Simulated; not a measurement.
Input

```
crystal:
  lattice:
    - [4.2497802178, 0.0, 0.0]
    - [-2.1248901089, 3.6804176291, 0.0]
    - [0.0, 0.0, 4.77949609]
  atoms:
    - { symbol: Sr, position: [0.0, 0.0, 0.0] }
    - { symbol: Al, position: [0.66666667, 0.33333333, 0.5] }
    - { symbol: Si, position: [0.33333333, 0.66666667, 0.5] }
basis:
  ecutwfc: 420
  fft_grid_basis: typed
kpoints:
  mp_grid: { grid: [9, 9, 8] }
hamiltonian:
  xc: pbe
scf:
  occupations: { method: gaussian, width: 0.05 }
output:
  forces: true
  stress: true
  eigenvalues: true
  bader: true
  write_density: true
  volumetric_format: npy
  elf: true
```

Launched as:

```sh
dft run input.yaml --threads 1 --pin off --max-ram 2560MiB --backend cpu --events-out ev --progress --plain --runs-dir out
```

The picture shows the conventional cell (a = 4.25 Å, b = 4.25 Å, c = 4.78 Å, α = 90.00°, β = 90.00°, γ = 120.00°).

Space group P-6m2. The cell comes from a database of computed structures, not from a measurement.

These are results of DFT PBE, scalar-relativistic, plane waves, PAW, not measurements.

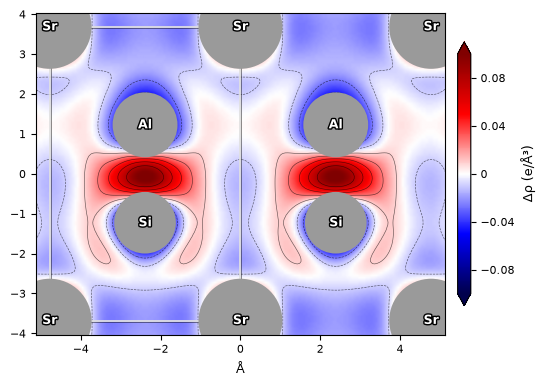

SrAlSi. Deformation density (self-consistent density less superposed neutral spherical atoms): a map on the (110) plane of the conventional cell, with grey discs over the atomic cores. Cores are masked to 1.0 Å (Sr), 0.8 Å (Al) and 0.8 Å (Si).

Core electrons are frozen (PAW), so the fields are smoothed inside the atomic spheres.

Where does charge go when the atoms form this crystal?

Answer. Al–Si (2.45 Å): Δρ is +0.1 e/Å³ at the midpoint, where it peaks: bond charge of a polar bond. Si–Sr (3.43 Å): Δρ is about zero at the midpoint, so little or no bond charge builds up halfway. Al–Sr (3.43 Å): Δρ is −0.007 e/Å³ at the midpoint. Over the whole cell, outside the masked cores, the largest gain, 0.1 e/Å³, lies 1.2 Å from an aluminium nucleus and 1.2 Å from a silicon one, and the largest loss, 0.04 e/Å³, lies 0.9 Å from an aluminium nucleus. In all about 0.19 e an atom is rearranged against the free atoms. Bader charges: Sr +1.26, Al +1.05 and Si −2.31 e. Among metals such charges hang on how the charge between the atoms is shared out.

Cost of the run: 36 s on 1 thread of Arm Neoverse V2, with other jobs on the host, peak memory 0.36 GiB.
